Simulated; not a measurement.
MgMnV₄O₁₂: field-gradient calculation (part 1 of 2)

MgMnV₄O₁₂ (P1, 18 atoms in the cell), computed with DFT, PBE, plane waves, PAW, spin-polarised.

The structure derives from a Materials Project entry. Some settings of this run were made unusual or wrong on purpose.

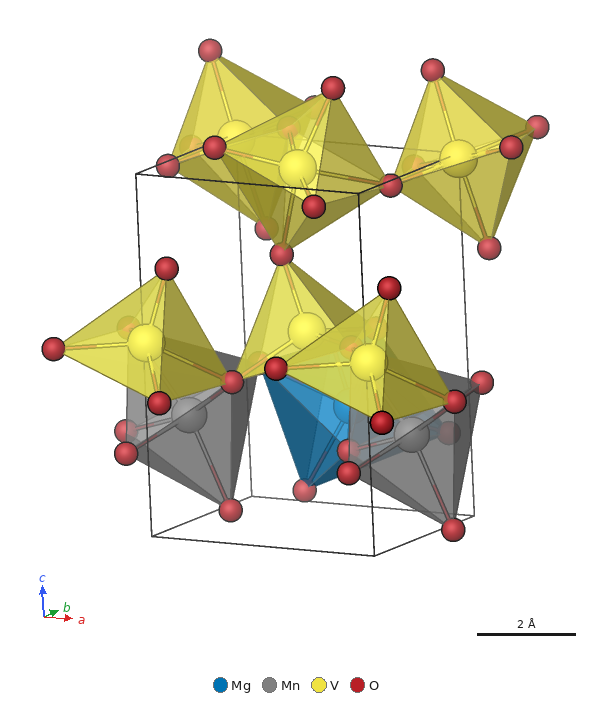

The structure as given in the input (polyhedral view of the cell of the calculation, seen slightly off an axis; polyhedra are completed across the faces of the cell). An atom can appear more than once, as a periodic image.

Input file
```yaml
crystal:
  lattice:
    - [4.966926394, 0.0, 0.0]
    - [-0.0225985322, 5.2997886082, 0.0]
    - [-0.1121097943, -0.8454855568, 7.6846415694]
  atoms:
    - { symbol: Mg, position: [0.499693, 0.929527, 0.283848] }
    - { symbol: Mn, position: [0.002194, 0.416154, 0.288933], spin: 5.0 }
    - { symbol: V, position: [0.006822, 0.984786, 0.987258] }
    - { symbol: V, position: [0.497933, 0.52859, 0.534113] }
    - { symbol: V, position: [0.006303, 0.016958, 0.532657] }
    - { symbol: V, position: [0.510261, 0.481169, 0.98925] }
    - { symbol: O, position: [0.284685, 0.235093, 0.415192] }
    - { symbol: O, position: [0.108372, 0.025898, 0.741729] }
    - { symbol: O, position: [0.308339, 0.850618, 0.049454] }
    - { symbol: O, position: [0.191263, 0.715155, 0.409498] }
    - { symbol: O, position: [0.811382, 0.730351, 0.93084] }
    - { symbol: O, position: [0.395431, 0.537543, 0.739735] }
    - { symbol: O, position: [0.652248, 0.553354, 0.210374] }
    - { symbol: O, position: [0.200776, 0.349191, 0.044546] }
    - { symbol: O, position: [0.785321, 0.332178, 0.527275] }
    - { symbol: O, position: [0.692551, 0.225972, 0.921927] }
    - { symbol: O, position: [0.868401, 0.071066, 0.213544] }
    - { symbol: O, position: [0.672073, 0.831528, 0.517895] }
magnetization:
  spin_polarized: true
kpoints:
  mp_grid: { grid: [5, 3, 4] }
scf:
  occupations: { method: fermi_dirac, width: 0.02 }
  max_iter: 75
hamiltonian:
  xc: pbe
  pseudopotentials: { kind: paw }
output:
  forces: true
  stress: true
  populations: true
  efg:
    quadrupole_moments_barn: { Mg: 0.1994, Mn: 0.33, V: -0.052, O: -0.02558 }
    contact_densities: true
```

Machine: 2 threads of Intel Xeon @ 2.50GHz (Skylake/Cascade Lake), 189 GiB of memory available, shared host.

Launch command:
```bash
dft run input.yaml --threads 2 --pin off --max-ram 5120MiB --backend cpu --events-out ev --progress --plain --runs-dir out
```

Log
```
Engine: dft, x86_64-unknown-linux-gnu
Pseudopotentials: kind: paw
Pseudopotential: Mg, paw, valence charge 10, recommended cutoff 420 eV (normal), Mg.paw
Pseudopotential: Mn, paw, valence charge 15, recommended cutoff 420 eV (normal), Mn.paw
Pseudopotential: V, paw, valence charge 13, recommended cutoff 420 eV (normal), V.paw
Pseudopotential: O, paw, valence charge 6, recommended cutoff 420 eV (normal), O.paw
Functional definition: PBE
  parameter kappa = 0.804
  parameter beta = 0.06672455060314922
  exchange = pbe_x(kappa = kappa, mu = beta*pi^2/3)
  correlation = pbe_c(beta = beta)
Crystal: 18 atoms, lattice volume = 202.288 Å³
Basis set: ecut = 420 eV, 3961 PW (Γ), exchange–correlation on 72×72×108 points (8 copies of the dense FFT grid, shifted against one another)
Bands: 95, of which v1, the nominal top of the filled ones, is band 75 counted from 1 (74 counted from 0)
Symmetry: 1 space group operations
Space group: P1 (ITA 1), of the structure as read, at distance tolerance 5.9e-5 Å
Magnetic group: BNS 1.1 (UNI 1), of the structure as read, at distance tolerance 5.9e-5 Å
k-points: 31 of 60 (time reversal used)
Non-local potential: Mg, projectors of the file, l = 0: 3, l = 1: 2, l = 2: 1
Non-local potential: Mn, projectors of the file, l = 0: 3, l = 1: 2, l = 2: 3, l = 3: 1
Non-local potential: V, projectors of the file, l = 0: 3, l = 1: 2, l = 2: 3, l = 3: 1
Non-local potential: O, projectors of the file, l = 0: 2, l = 1: 2, l = 2: 1
PAW form: soft (Blöchl's): semilocal exchange-correlation on the pseudo side does not see the compensation charge
PAW one-centre angular grid: Mg, 110 points (default); XC on 64 Gauss nodes
PAW one-centre angular grid: Mn, 590 points (default); XC on 64 Gauss nodes
PAW one-centre angular grid: V, 590 points (default); XC on 64 Gauss nodes
PAW one-centre angular grid: O, 110 points (default); XC on 64 Gauss nodes
Initial density: superposition of atomic densities (chi_scale 0.1, normalization cell, long waves kept (reshape's long-wave potential 0.70 eV rms))
Starting moments: Σ|m| = 5 μB on 1 of 18 sites
Initial wavefunctions: pseudopotential atomic-orbital guess
Functional: x = pbe(κ = 0.804, μ = 0.2195149727645171), c = pbe(β = 0.06672455060314922)
SCF iter   1: F=—  HF=-24297.191567 eV  |F-HF|=—  |Δ(HF+E_count)|=         —  Δρ=6.70e-2 (↑6.70e-2 ↓6.50e-2)  dr2=6.11e1  dr2_m=1.37e-1  M=4.966 μB ∫|m|=4.967 μB  β_m=0.30  ethr=3.10e-3  ⟨swp⟩=5.7  Hψ=19274  notcnv=0  defer=375
Mixer restart at iter 1: flushing history
preconditioner: auto → Kerker (q_TF=auto, 2.593 Å⁻¹)  [metal: Δε(μ)=0.045 eV  Ē_g=9.156 eV  σ=0.020 eV  W_gap=0.47  n_scr=52 (ndim 8)  ℏωp=26.2 eV  f_vac=0.027  D(μ)=1.40/eV (n_scr^D=2)]
spin=Collinear: Kerker preconditioning applied to the charge; magnetization (m = ρ↑ − ρ↓) channel mixes plain (no charge-response kernel on spin).
SCF iter   2: F=—  HF=-24293.960057 eV  |F-HF|=—  |Δ(HF+E_count)|=    3.23e0  Δρ=3.82e-2 (↑3.14e-2 ↓3.82e-2)  dr2=1.58e1  dr2_m=9.88e-2  M=4.948 μB ∫|m|=4.958 μB  β_m=0.33  ethr=3.10e-3  ⟨swp⟩=2.5  Hψ=12015  notcnv=0  defer=850
SCF iter   3: F=—  HF=-24293.681262 eV  |F-HF|=—  |Δ(HF+E_count)|=   2.79e-1  Δρ=3.91e-2 (↑3.91e-2 ↓3.14e-2)  dr2=1.16e1  dr2_m=9.31e-1  M=4.388 μB ∫|m|=4.553 μB  β_m=0.33  ethr=3.10e-3  ⟨swp⟩=2.2  Hψ=9319  notcnv=0  defer=844
SCF iter   4: F=—  HF=-24292.716040 eV  |F-HF|=—  |Δ(HF+E_count)|=   9.65e-1  Δρ=1.82e-2 (↑1.69e-2 ↓1.82e-2)  dr2=4.42e0  dr2_m=1.94e-1  M=4.657 μB ∫|m|=4.763 μB  β_m=0.42  ethr=3.10e-3  ⟨swp⟩=2.0  Hψ=6344  notcnv=0  defer=840
SCF iter   5: F=—  HF=-24292.321431 eV  |F-HF|=—  |Δ(HF+E_count)|=   3.95e-1  Δρ=2.73e-2 (↑2.73e-2 ↓1.34e-2)  dr2=4.19e0  dr2_m=2.87e-1  M=4.979 μB ∫|m|=5.180 μB  β_m=0.37  ethr=2.97e-3  ⟨swp⟩=2.0  Hψ=7430  notcnv=0  defer=769
SCF iter   6: F=—  HF=-24292.010417 eV  |F-HF|=—  |Δ(HF+E_count)|=   3.11e-1  Δρ=1.07e-2 (↑1.07e-2 ↓8.12e-3)  dr2=7.90e-1  dr2_m=8.10e-2  M=4.998 μB ∫|m|=5.242 μB  β_m=0.64  ethr=2.81e-3  ⟨swp⟩=2.0  Hψ=6385  notcnv=0  defer=769
SCF iter   7: F=—  HF=-24292.102194 eV  |F-HF|=—  |Δ(HF+E_count)|=   9.18e-2  Δρ=6.49e-3 (↑6.49e-3 ↓5.00e-3)  dr2=5.34e-1  dr2_m=6.84e-3  M=5.000 μB ∫|m|=5.365 μB  β_m=0.61  ethr=5.30e-4  ⟨swp⟩=2.8  Hψ=8551  notcnv=0  defer=759
SCF iter   8: F=—  HF=-24292.061416 eV  |F-HF|=—  |Δ(HF+E_count)|=   4.08e-2  Δρ=4.29e-3 (↑4.29e-3 ↓3.66e-3)  dr2=2.19e-1  dr2_m=4.28e-3  M=5.000 μB ∫|m|=5.440 μB  β_m=0.66  ethr=3.58e-4  ⟨swp⟩=2.5  Hψ=7396  notcnv=0  defer=745
SCF iter   9: F=—  HF=-24292.055624 eV  |F-HF|=—  |Δ(HF+E_count)|=         —  Δρ=2.97e-3 (↑2.97e-3 ↓2.39e-3)  dr2=8.83e-2  dr2_m=4.43e-3  M=5.000 μB ∫|m|=5.435 μB  β_m=0.66  ethr=1.47e-4  ⟨swp⟩=2.3  Hψ=7429  notcnv=0  defer=736
Mixer restart at iter 9: flushing history
SCF iter  10: F=—  HF=-24292.058989 eV  |F-HF|=—  |Δ(HF+E_count)|=   3.37e-3  Δρ=1.39e-3 (↑1.39e-3 ↓1.34e-3)  dr2=3.26e-2  dr2_m=4.41e-4  M=5.000 μB ∫|m|=5.435 μB  β_m=0.66  ethr=5.93e-5  ⟨swp⟩=2.1  Hψ=8432  notcnv=0  defer=736
SCF iter  11: F=—  HF=-24292.058933 eV  |F-HF|=—  |Δ(HF+E_count)|=   5.56e-5  Δρ=9.92e-4 (↑9.92e-4 ↓8.51e-4)  dr2=2.98e-2  dr2_m=2.07e-4  M=5.000 μB ∫|m|=5.432 μB  β_m=0.73  ethr=2.19e-5  ⟨swp⟩=2.1  Hψ=8343  notcnv=0  defer=731
SCF iter  12: F=—  HF=-24292.058182 eV  |F-HF|=—  |Δ(HF+E_count)|=   7.51e-4  Δρ=6.05e-4 (↑6.05e-4 ↓4.74e-4)  dr2=6.50e-3  dr2_m=1.15e-4  M=5.000 μB ∫|m|=5.432 μB  β_m=0.87  ethr=2.00e-5  ⟨swp⟩=2.5  Hψ=7700  notcnv=0  defer=731
SCF iter  13: F=—  HF=-24292.058218 eV  |F-HF|=—  |Δ(HF+E_count)|=   3.56e-5  Δρ=6.25e-4 (↑6.25e-4 ↓5.41e-4)  dr2=3.13e-3  dr2_m=4.94e-5  M=5.000 μB ∫|m|=5.434 μB  β_m=0.80  ethr=4.36e-6  ⟨swp⟩=2.0  Hψ=8780  notcnv=0  defer=731
SCF iter  14: F=—  HF=-24292.057850 eV  |F-HF|=—  |Δ(HF+E_count)|=   3.68e-4  Δρ=2.50e-4 (↑2.50e-4 ↓1.76e-4)  dr2=3.55e-4  dr2_m=2.31e-5  M=5.000 μB ∫|m|=5.435 μB  β_m=0.79  ethr=2.10e-6  ⟨swp⟩=2.0  Hψ=9027  notcnv=0  defer=731
SCF iter  15: F=—  HF=-24292.057832 eV  |F-HF|=—  |Δ(HF+E_count)|=   1.73e-5  Δρ=9.48e-5 (↑9.48e-5 ↓7.16e-5)  dr2=7.57e-5  dr2_m=1.15e-6  M=5.000 μB ∫|m|=5.436 μB  β_m=0.76  ethr=2.38e-7  ⟨swp⟩=2.0  Hψ=8682  notcnv=0  defer=731
SCF iter  16: F=—  HF=-24292.057917 eV  |F-HF|=—  |Δ(HF+E_count)|=   8.45e-5  Δρ=6.89e-5 (↑6.89e-5 ↓4.14e-5)  dr2=3.58e-5  dr2_m=8.58e-7  M=5.000 μB ∫|m|=5.435 μB  β_m=0.84  ethr=5.08e-8  ⟨swp⟩=2.0  Hψ=9269  notcnv=0  defer=731
SCF iter  17: F=—  HF=-24292.057917 eV  |F-HF|=—  |Δ(HF+E_count)|=   5.34e-7  Δρ=3.60e-5 (↑3.60e-5 ↓2.97e-5)  dr2=1.73e-5  dr2_m=1.99e-7  M=5.000 μB ∫|m|=5.435 μB  β_m=0.76  ethr=2.40e-8  ⟨swp⟩=2.0  Hψ=9288  notcnv=0  defer=731
SCF iter  18: F=—  HF=-24292.057916 eV  |F-HF|=—  |Δ(HF+E_count)|=   1.64e-6  Δρ=1.64e-5 (↑1.64e-5 ↓1.51e-5)  dr2=5.91e-6  dr2_m=5.49e-8  M=5.000 μB ∫|m|=5.435 μB  β_m=0.80  ethr=1.16e-8  ⟨swp⟩=2.4  Hψ=7960  notcnv=0  defer=731
SCF iter  19: F=—  HF=-24293.100539 eV  |F-HF|=—  |Δ(HF+E_count)|=         —  Δρ=3.86e-2 (↑3.86e-2 ↓3.86e-2)  dr2=1.50e-2  dr2_m=2.76e0  M=3.024 μB ∫|m|=4.954 μB  β_m=1.00  ethr=3.97e-9  ⟨swp⟩=2.0  Hψ=8296  notcnv=0  defer=731
Mixer restart at iter 19: flushing history
SCF iter  20: F=—  HF=-24291.977896 eV  |F-HF|=—  |Δ(HF+E_count)|=    1.12e0  Δρ=4.24e-3 (↑2.25e-3 ↓4.24e-3)  dr2=1.82e-2  dr2_m=1.73e-2  M=3.006 μB ∫|m|=5.098 μB  β_m=0.80  ethr=3.36e-5  ⟨swp⟩=4.1  Hψ=11712  notcnv=0  defer=731
SCF iter  21: F=—  HF=-24291.980602 eV  |F-HF|=—  |Δ(HF+E_count)|=   2.71e-3  Δρ=1.64e-3 (↑1.64e-3 ↓1.13e-3)  dr2=9.35e-3  dr2_m=1.82e-3  M=3.003 μB ∫|m|=5.126 μB  β_m=0.84  ethr=1.22e-5  ⟨swp⟩=2.7  Hψ=11698  notcnv=0  defer=770
SCF iter  22: F=—  HF=-24291.981010 eV  |F-HF|=—  |Δ(HF+E_count)|=   4.08e-4  Δρ=1.14e-3 (↑8.39e-4 ↓1.14e-3)  dr2=5.59e-3  dr2_m=4.33e-4  M=3.004 μB ∫|m|=5.141 μB  β_m=0.76  ethr=6.27e-6  ⟨swp⟩=2.0  Hψ=10055  notcnv=0  defer=770
SCF iter  23: F=—  HF=-24291.980131 eV  |F-HF|=—  |Δ(HF+E_count)|=         —  Δρ=2.48e-4 (↑2.48e-4 ↓2.11e-4)  dr2=6.85e-4  dr2_m=2.59e-5  M=3.004 μB ∫|m|=5.147 μB  ethr=3.75e-6  ⟨swp⟩=2.0  Hψ=9150  notcnv=0  defer=770
Mixer restart at iter 23: flushing history
SCF iter  24: F=—  HF=-24292.057915 eV  |F-HF|=—  |Δ(HF+E_count)|=         —  Δρ=1.85e-5 (↑1.85e-5 ↓1.39e-5)  dr2=3.24e-6  dr2_m=4.36e-8  M=5.000 μB ∫|m|=5.435 μB  β_m=0.76  ethr=3.97e-9  ⟨swp⟩=4.0  Hψ=11059  notcnv=0  defer=641
SCF iter  25: F=—  HF=-24292.057915 eV  |F-HF|=—  |Δ(HF+E_count)|=   4.92e-7  Δρ=1.85e-5 (↑1.85e-5 ↓1.41e-5)  dr2=2.51e-6  dr2_m=3.73e-8  M=5.000 μB ∫|m|=5.435 μB  β_m=0.60  ethr=2.17e-9  ⟨swp⟩=2.0  Hψ=9354  notcnv=0  defer=632
SCF iter  26: F=—  HF=-24292.057915 eV  |F-HF|=—  |Δ(HF+E_count)|=   5.51e-8  Δρ=4.81e-6 (↑4.81e-6 ↓3.55e-6)  dr2=7.28e-7  dr2_m=3.50e-9  M=5.000 μB ∫|m|=5.435 μB  β_m=0.80  ethr=1.69e-9  ⟨swp⟩=2.2  Hψ=8062  notcnv=0  defer=631
SCF iter  27: F=—  HF=-24292.057915 eV  |F-HF|=—  |Δ(HF+E_count)|=   5.02e-8  Δρ=5.83e-6 (↑5.83e-6 ↓4.19e-6)  dr2=3.73e-7  dr2_m=5.02e-9  M=5.000 μB ∫|m|=5.435 μB  β_m=0.71  ethr=4.89e-10  ⟨swp⟩=2.5  Hψ=9980  notcnv=0  defer=631
SCF iter  28: F=—  HF=-24292.057915 eV  |F-HF|=—  |Δ(HF+E_count)|=   4.94e-8  Δρ=4.31e-6 (↑4.31e-6 ↓2.71e-6)  dr2=1.53e-7  dr2_m=3.51e-9  M=5.000 μB ∫|m|=5.435 μB  β_m=0.75  ethr=2.50e-10  ⟨swp⟩=2.0  Hψ=7913  notcnv=0  defer=631
SCF iter  29: F=—  HF=-24292.057915 eV  |F-HF|=—  |Δ(HF+E_count)|=   1.46e-9  Δρ=3.37e-6 (↑3.37e-6 ↓1.87e-6)  dr2=5.76e-8  dr2_m=2.71e-9  M=5.000 μB ∫|m|=5.435 μB  β_m=0.72  ethr=1.03e-10  ⟨swp⟩=2.6  Hψ=9334  notcnv=0  defer=631
SCF iter  30: F=-24292.057915 eV  HF=-24292.057915 eV  |F-HF|=5.79e-8  |Δ(HF+E_count)|=   8.80e-9  Δρ=2.85e-6 (↑2.85e-6 ↓1.69e-6)  dr2=6.31e-8  dr2_m=1.08e-9  M=5.000 μB ∫|m|=5.435 μB  ethr=3.87e-11  ⟨swp⟩=8.4  Hψ=23491  notcnv=0
SCF 1 converged in 30 iterations: F = -24292.057915 eV  dr2 = 6.31e-8
  greatest PAW one-centre occupation: 1.001 electrons in one spin orbital (limit 2), on the Mn atom at site 1 (counted from 0), in its partial waves of l = 1
SCF converged after 30 iterations
Magnetization: 5.0000 μB (77.0000 up, 72.0000 down)
Absolute magnetization: 5.4474 μB (∫|ρ↑−ρ↓|, with the PAW one-centre terms)
Spin contamination: 0.0625 ħ² per cell (⟨S²⟩ above its minimum at these occupations)
Per-site moments (μB) at R_I (Å): [(0.0020740712071283516, 0.8396821555116151), (3.2220373489460865, 0.8116588154969437), (0.034567381052700144, 0.6901153636783762), (0.16017952004238847, 0.6897778354721318), (0.5756948386475711, 0.694134689395607), (0.11824557598328624, 0.6890392232574218), (-0.00725721702327009, 0.8269622896145267), (-0.05689724759771572, 0.694134689395607), (5.7829163411106876e-5, 0.7195322034581009), (-0.010331770735915187, 0.8147313162527132), (-0.008290779655167788, 0.6901153636783762), (-0.0013276803198964595, 0.6897778354721318), (0.006675505593994587, 0.7591048937034656), (0.008983299737430013, 0.7274799138265335), (-0.0020327732032851507, 0.7294111622196086), (-0.0009196614136775482, 0.6890392232574218), (-0.0003453585130840849, 0.7832718943969507), (-0.001797942296299483, 0.7580190242888006)]
Free energy (F): -24292.057915 eV
Harris-Foulkes:  -24292.057915 eV  (|F-HF|=5.79e-8)
```

Of two timed runs behind this (inputs of 18 atoms), the shorter took 6.1 min of wall time and the longer 7.6 min, on 2 threads of Intel Xeon at 2.5 GHz (Skylake/Cascade Lake). The machines were shared with other jobs. The program was a development build.
